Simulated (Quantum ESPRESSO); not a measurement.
# Electronic-structure run, with input and output: AlN (part 1 of 2)

- system: AlN (F-43m, 2 atoms in the cell)
- method: Kohn-Sham DFT of a periodic cell, PBE, PseudoDojo 0.5 SR PBE standard, no spin polarisation (Quantum ESPRESSO 7.5)

The structure derives from a Materials Project entry.

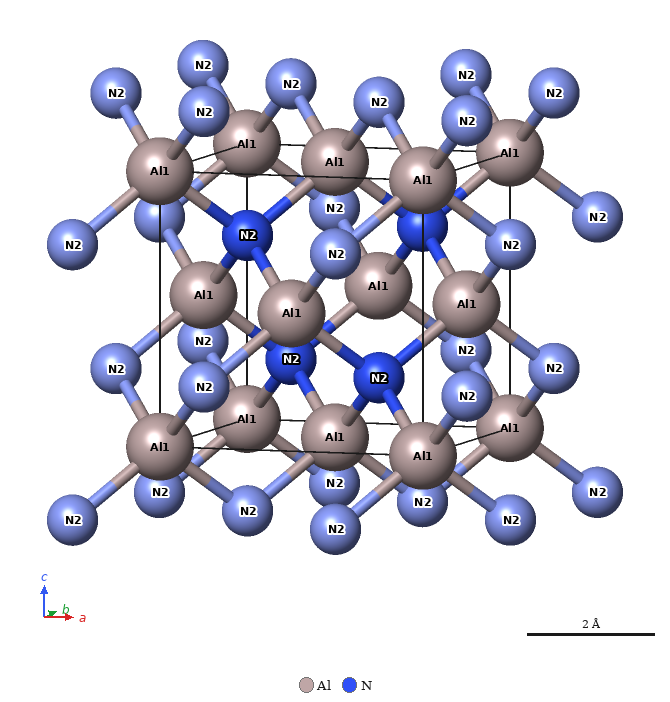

Figure 1. The structure as given in the input (ball-and-stick view of the cell 4 times as large as that of the calculation, set on its symmetry axes, seen slightly off an axis; neighbours outside the cell are drawn fainter; atoms are numbered from 1 in the order of the input). Near neighbours in the crystal (not all of them lie inside the picture): Al has 4 N at 1.89 Å; N has 4 Al at 1.89 Å.

## The input
```
&CONTROL
  calculation = 'scf'
  prefix = 'pwscf'
  outdir = './tmp'
  pseudo_dir = './pseudo'
  tprnfor = .true.
  tstress = .true.
  disk_io = 'low'
/
&SYSTEM
  ibrav = 0
  nat = 2
  ntyp = 2
  ecutwfc = 84
  nbnd = 9
  occupations = 'smearing'
  smearing = 'fd'
  degauss = 0.00367493
/
&ELECTRONS
  conv_thr = 4d-10
  electron_maxstep = 120
  mixing_beta = 0.5
/
ATOMIC_SPECIES
Al    26.9815 Al.upf
N     14.0070 N.upf
CELL_PARAMETERS angstrom
   0.0000000000    2.1839935596    2.1839935596
   2.1839935596    0.0000000000    2.1839935596
   2.1839935596    2.1839935596    0.0000000000
ATOMIC_POSITIONS angstrom
Al     0.0000000000    0.0000000000    0.0000000000
N      1.0919967798    1.0919967798    1.0919967798
K_POINTS automatic
10 10 10 0 0 0
```

## File pp_density.in
```
&INPUTPP
  prefix = 'pwscf'
  outdir = './tmp'
  filplot = 'density.dat'
  plot_num = 0
/
&PLOT
  nfile = 1
  filepp(1) = 'density.dat'
  iflag = 3
  output_format = 6
  fileout = 'density.cube'
/
```

## File pp_potential.in
```
&INPUTPP
  prefix = 'pwscf'
  outdir = './tmp'
  filplot = 'potential.dat'
  plot_num = 11
/
&PLOT
  nfile = 1
  filepp(1) = 'potential.dat'
  iflag = 3
  output_format = 6
  fileout = 'potential.cube'
/
```

## File pp_elf.in
```
&INPUTPP
  prefix = 'pwscf'
  outdir = './tmp'
  filplot = 'elf.dat'
  plot_num = 8
/
&PLOT
  nfile = 1
  filepp(1) = 'elf.dat'
  iflag = 3
  output_format = 6
  fileout = 'elf.cube'
/
```

## File bands.in
```
&CONTROL
  calculation = 'bands'
  prefix = 'pwscf'
  outdir = './tmp'
  pseudo_dir = './pseudo'
  disk_io = 'low'
  verbosity = 'high'
/
&SYSTEM
  ibrav = 0
  nat = 2
  ntyp = 2
  ecutwfc = 84
  nbnd = 9
  occupations = 'smearing'
  smearing = 'fd'
  degauss = 0.00367493
/
&ELECTRONS
  conv_thr = 1d-08
  electron_maxstep = 120
  mixing_beta = 0.5
  diago_full_acc = .true.
/
ATOMIC_SPECIES
Al    26.9815 Al.upf
N     14.0070 N.upf
CELL_PARAMETERS angstrom
   0.0000000000    2.1839935596    2.1839935596
   2.1839935596    0.0000000000    2.1839935596
   2.1839935596    2.1839935596    0.0000000000
ATOMIC_POSITIONS angstrom
Al     0.0000000000    0.0000000000    0.0000000000
N      1.0919967798    1.0919967798    1.0919967798
K_POINTS crystal
60
 0.0000000000  0.0000000000  0.0000000000 1
 0.0625000000  0.0000000000  0.0625000000 1
 0.1250000000  0.0000000000  0.1250000000 1
 0.1875000000  0.0000000000  0.1875000000 1
 0.2500000000  0.0000000000  0.2500000000 1
 0.3125000000  0.0000000000  0.3125000000 1
 0.3750000000  0.0000000000  0.3750000000 1
 0.4375000000  0.0000000000  0.4375000000 1
 0.5000000000  0.0000000000  0.5000000000 1
 0.5000000000  0.0625000000  0.5625000000 1
 0.5000000000  0.1250000000  0.6250000000 1
 0.5000000000  0.1875000000  0.6875000000 1
 0.5000000000  0.2500000000  0.7500000000 1
 0.4375000000  0.3125000000  0.7500000000 1
 0.3750000000  0.3750000000  0.7500000000 1
 0.3375000000  0.3375000000  0.6750000000 1
 0.3000000000  0.3000000000  0.6000000000 1
 0.2625000000  0.2625000000  0.5250000000 1
 0.2250000000  0.2250000000  0.4500000000 1
 0.1875000000  0.1875000000  0.3750000000 1
 0.1500000000  0.1500000000  0.3000000000 1
 0.1125000000  0.1125000000  0.2250000000 1
 0.0750000000  0.0750000000  0.1500000000 1
 0.0375000000  0.0375000000  0.0750000000 1
 0.0000000000  0.0000000000  0.0000000000 1
 0.0625000000  0.0625000000  0.0625000000 1
 0.1250000000  0.1250000000  0.1250000000 1
 0.1875000000  0.1875000000  0.1875000000 1
 0.2500000000  0.2500000000  0.2500000000 1
 0.3125000000  0.3125000000  0.3125000000 1
 0.3750000000  0.3750000000  0.3750000000 1
 0.4375000000  0.4375000000  0.4375000000 1
 0.5000000000  0.5000000000  0.5000000000 1
 0.5250000000  0.4500000000  0.5250000000 1
 0.5500000000  0.4000000000  0.5500000000 1
 0.5750000000  0.3500000000  0.5750000000 1
 0.6000000000  0.3000000000  0.6000000000 1
 0.6250000000  0.2500000000  0.6250000000 1
 0.5833333333  0.2500000000  0.6666666667 1
 0.5416666667  0.2500000000  0.7083333333 1
 0.5000000000  0.2500000000  0.7500000000 1
 0.5000000000  0.2857142857  0.7142857143 1
 0.5000000000  0.3214285714  0.6785714286 1
 0.5000000000  0.3571428571  0.6428571429 1
 0.5000000000  0.3928571429  0.6071428571 1
 0.5000000000  0.4285714286  0.5714285714 1
 0.5000000000  0.4642857143  0.5357142857 1
 0.5000000000  0.5000000000  0.5000000000 1
 0.4821428571  0.4821428571  0.5357142857 1
 0.4642857143  0.4642857143  0.5714285714 1
 0.4464285714  0.4464285714  0.6071428571 1
 0.4285714286  0.4285714286  0.6428571429 1
 0.4107142857  0.4107142857  0.6785714286 1
 0.3928571429  0.3928571429  0.7142857143 1
 0.3750000000  0.3750000000  0.7500000000 1
 0.6250000000  0.2500000000  0.6250000000 1
 0.5937500000  0.1875000000  0.5937500000 1
 0.5625000000  0.1250000000  0.5625000000 1
 0.5312500000  0.0625000000  0.5312500000 1
 0.5000000000  0.0000000000  0.5000000000 1
```

Machine: 1 thread of Arm Neoverse V1, 24 GiB of memory available, shared host.

Launch command:
```bash
OMP_NUM_THREADS=1 pw.x -in pw.in > pw.out
OMP_NUM_THREADS=1 pp.x -in pp_density.in > pp_density.out
OMP_NUM_THREADS=1 pp.x -in pp_potential.in > pp_potential.out
OMP_NUM_THREADS=1 pp.x -in pp_elf.in > pp_elf.out
OMP_NUM_THREADS=1 pw.x -in bands.in > bands.out
```

## Output
```
This program is part of the open-source Quantum ESPRESSO suite
     for quantum simulation of materials; please cite
         "P. Giannozzi et al., J. Phys.:Condens. Matter 21 395502 (2009);
         "P. Giannozzi et al., J. Phys.:Condens. Matter 29 465901 (2017);
         "P. Giannozzi et al., J. Chem. Phys. 152 154105 (2020);
          URL
     in publications or presentations arising from this work. More details at

     Message from routine setup:
     using ibrav=0 with symmetry is DISCOURAGED, use correct ibrav instead

     G-vector sticks info
     --------------------
     sticks:   dense  smooth     PW     G-vecs:    dense   smooth      PW
     Sum         793     793    241                14553    14553    2445

     Using Slab Decomposition

     bravais-lattice index     =            0
     lattice parameter (alat)  =       5.8367  a.u.
     unit-cell volume          =     140.5985 (a.u.)^3
     number of atoms/cell      =            2
     number of atomic types    =            2
     number of electrons       =         8.00
     number of Kohn-Sham states=            9
     kinetic-energy cutoff     =      84.0000  Ry
     charge density cutoff     =     336.0000  Ry
     scf convergence threshold =      4.0E-10
     mixing beta               =       0.5000
     number of iterations used =            8  plain     mixing
     Exchange-correlation= PBE
                           (   1   4   3   4   0   0   0)

     celldm(1)=   5.836671  celldm(2)=   0.000000  celldm(3)=   0.000000
     celldm(4)=   0.000000  celldm(5)=   0.000000  celldm(6)=   0.000000

     crystal axes: (cart. coord. in units of alat)
               a(1) = (   0.000000   0.707107   0.707107 )
               a(2) = (   0.707107   0.000000   0.707107 )
               a(3) = (   0.707107   0.707107   0.000000 )

     reciprocal axes: (cart. coord. in units 2 pi/alat)
               b(1) = ( -0.707107  0.707107  0.707107 )
               b(2) = (  0.707107 -0.707107  0.707107 )
               b(3) = (  0.707107  0.707107 -0.707107 )

     PseudoPot. # 1 for Al read from file:
     Al.upf
     Pseudo is Norm-conserving + core correction, Zval =  3.0
     Generated using ONCVPSP code by D. R. Hamann
     Using radial grid of 1876 points,  6 beta functions with:
                l(1) =   0
                l(2) =   0
                l(3) =   1
                l(4) =   1
                l(5) =   2
                l(6) =   2

     PseudoPot. # 2 for N  read from file:
     N.upf
     Pseudo is Norm-conserving + core correction, Zval =  5.0
     Generated using ONCVPSP code by D. R. Hamann
     Using radial grid of 1058 points,  4 beta functions with:
                l(1) =   0
                l(2) =   0
                l(3) =   1
                l(4) =   1

     atomic species   valence    mass     pseudopotential
     Al                3.00    26.98150     Al( 1.00)
     N                 5.00    14.00700     N ( 1.00)

     24 Sym. Ops. (no inversion) found

   Cartesian axes

     site n.     atom                  positions (alat units)
         1        Al     tau(   1) = (   0.0000000   0.0000000   0.0000000  )
         2        N      tau(   2) = (   0.3535534   0.3535534   0.3535534  )

     number of k points=    47  Fermi-Dirac smearing, width (Ry)=  0.0037
                       cart. coord. in units 2pi/alat
        k(    1) = (   0.0000000   0.0000000   0.0000000), wk =   0.0020000
        k(    2) = (   0.0707107   0.0707107  -0.0707107), wk =   0.0160000
        k(    3) = (   0.1414214   0.1414214  -0.1414214), wk =   0.0160000
        k(    4) = (   0.2121320   0.2121320  -0.2121320), wk =   0.0160000
        k(    5) = (   0.2828427   0.2828427  -0.2828427), wk =   0.0160000
        k(    6) = (  -0.3535534  -0.3535534   0.3535534), wk =   0.0080000
        k(    7) = (   0.1414214  -0.0000000   0.0000000), wk =   0.0120000
        k(    8) = (   0.2121320   0.0707107  -0.0707107), wk =   0.0480000
        k(    9) = (   0.2828427   0.1414214  -0.1414214), wk =   0.0480000
        k(   10) = (   0.3535534   0.2121320  -0.2121320), wk =   0.0480000
        k(   11) = (  -0.2828427  -0.4242641   0.4242641), wk =   0.0480000
        k(   12) = (  -0.2121320  -0.3535534   0.3535534), wk =   0.0480000
        k(   13) = (  -0.1414214  -0.2828427   0.2828427), wk =   0.0480000
        k(   14) = (  -0.0707107  -0.2121320   0.2121320), wk =   0.0480000
        k(   15) = (   0.0000000  -0.1414214   0.1414214), wk =   0.0240000
        k(   16) = (   0.2828427  -0.0000000   0.0000000), wk =   0.0120000
        k(   17) = (   0.3535534   0.0707107  -0.0707107), wk =   0.0480000
        k(   18) = (   0.4242641   0.1414214  -0.1414214), wk =   0.0480000
        k(   19) = (  -0.2121320  -0.4949747   0.4949747), wk =   0.0480000
        k(   20) = (  -0.1414214  -0.4242641   0.4242641), wk =   0.0480000
        k(   21) = (  -0.0707107  -0.3535534   0.3535534), wk =   0.0480000
        k(   22) = (   0.0000000  -0.2828427   0.2828427), wk =   0.0240000
        k(   23) = (   0.4242641   0.0000000  -0.0000000), wk =   0.0120000
        k(   24) = (   0.4949747   0.0707107  -0.0707107), wk =   0.0480000
        k(   25) = (  -0.1414214  -0.5656854   0.5656854), wk =   0.0480000
        k(   26) = (  -0.0707107  -0.4949747   0.4949747), wk =   0.0480000
        k(   27) = (  -0.0000000  -0.4242641   0.4242641), wk =   0.0240000
        k(   28) = (   0.5656854  -0.0000000   0.0000000), wk =   0.0120000
        k(   29) = (  -0.0707107  -0.6363961   0.6363961), wk =   0.0480000
        k(   30) = (   0.0000000  -0.5656854   0.5656854), wk =   0.0240000
        k(   31) = (  -0.7071068   0.0000000   0.0000000), wk =   0.0060000
        k(   32) = (   0.2828427   0.1414214   0.0000000), wk =   0.0480000
        k(   33) = (   0.3535534   0.2121320  -0.0707107), wk =   0.0960000
        k(   34) = (  -0.2828427  -0.4242641   0.5656854), wk =   0.0960000
        k(   35) = (  -0.2121320  -0.3535534   0.4949747), wk =   0.0480000
        k(   36) = (   0.4242641   0.1414214  -0.0000000), wk =   0.0480000
        k(   37) = (  -0.2121320  -0.4949747   0.6363961), wk =   0.0960000
        k(   38) = (  -0.1414214  -0.4242641   0.5656854), wk =   0.0960000
        k(   39) = (  -0.0707107  -0.3535534   0.4949747), wk =   0.0960000
        k(   40) = (   0.0000000  -0.2828427   0.4242641), wk =   0.0480000
        k(   41) = (  -0.1414214  -0.5656854   0.7071068), wk =   0.0480000
        k(   42) = (  -0.0707107  -0.4949747   0.6363961), wk =   0.0960000
        k(   43) = (   0.0000000  -0.4242641   0.5656854), wk =   0.0480000
        k(   44) = (  -0.7071068   0.1414214   0.0000000), wk =   0.0240000
        k(   45) = (  -0.1414214  -0.4242641   0.7071068), wk =   0.0480000
        k(   46) = (  -0.0707107  -0.3535534   0.6363961), wk =   0.0480000
        k(   47) = (  -0.7071068   0.2828427   0.0000000), wk =   0.0240000

     Dense  grid:    14553 G-vectors     FFT dimensions: (  36,  36,  36)

     Initial potential from superposition of free atoms

     starting charge       7.9975, renormalised to       8.0000
     Starting wfcs are    8 randomized atomic wfcs +    1 random wfcs

     Self-consistent Calculation

     iteration #  1     ecut=    84.00 Ry     beta= 0.50
     Davidson diagonalization with overlap
     ethr =  1.00E-02,  avg # of iterations =  6.0

     total energy              =     -25.41047814 Ry
     estimated scf accuracy    <       0.59686471 Ry

     iteration #  2     ecut=    84.00 Ry     beta= 0.50
     Davidson diagonalization with overlap
     ethr =  7.46E-03,  avg # of iterations =  1.8

     total energy              =     -25.57282803 Ry
     estimated scf accuracy    <       0.07159693 Ry

     iteration #  3     ecut=    84.00 Ry     beta= 0.50
     Davidson diagonalization with overlap
     ethr =  8.95E-04,  avg # of iterations =  1.0

     total energy              =     -25.58462509 Ry
     estimated scf accuracy    <       0.00449398 Ry

     iteration #  4     ecut=    84.00 Ry     beta= 0.50
     Davidson diagonalization with overlap
     ethr =  5.62E-05,  avg # of iterations =  2.8

     total energy              =     -25.58517713 Ry
     estimated scf accuracy    <       0.00109055 Ry

     iteration #  5     ecut=    84.00 Ry     beta= 0.50
     Davidson diagonalization with overlap
     ethr =  1.36E-05,  avg # of iterations =  1.8

     total energy              =     -25.58521473 Ry
     estimated scf accuracy    <       0.00009080 Ry

     iteration #  6     ecut=    84.00 Ry     beta= 0.50
     Davidson diagonalization with overlap
     ethr =  1.14E-06,  avg # of iterations =  3.4

     total energy              =     -25.58524689 Ry
     estimated scf accuracy    <       0.00005030 Ry

     iteration #  7     ecut=    84.00 Ry     beta= 0.50
     Davidson diagonalization with overlap
     ethr =  6.29E-07,  avg # of iterations =  1.0

     total energy              =     -25.58525083 Ry
     estimated scf accuracy    <       0.00000341 Ry

     iteration #  8     ecut=    84.00 Ry     beta= 0.50
     Davidson diagonalization with overlap
     ethr =  4.27E-08,  avg # of iterations =  1.6

     total energy              =     -25.58525097 Ry
     estimated scf accuracy    <       0.00000068 Ry

     iteration #  9     ecut=    84.00 Ry     beta= 0.50
     Davidson diagonalization with overlap
     ethr =  8.53E-09,  avg # of iterations =  1.9

     total energy              =     -25.58525103 Ry
     estimated scf accuracy    <       0.00000008 Ry

     iteration # 10     ecut=    84.00 Ry     beta= 0.50
     Davidson diagonalization with overlap
     ethr =  9.50E-10,  avg # of iterations =  2.1

     total energy              =     -25.58525106 Ry
     estimated scf accuracy    <          1.8E-09 Ry

     iteration # 11     ecut=    84.00 Ry     beta= 0.50
     Davidson diagonalization with overlap
     ethr =  2.26E-11,  avg # of iterations =  2.3

     total energy              =     -25.58525106 Ry
     estimated scf accuracy    <       0.00000001 Ry
```

Timing: the PBE band structure behind this (2 atoms in its input) needed 29 s on one thread of Arm Neoverse V1. The machine was shared, so the time is rough.
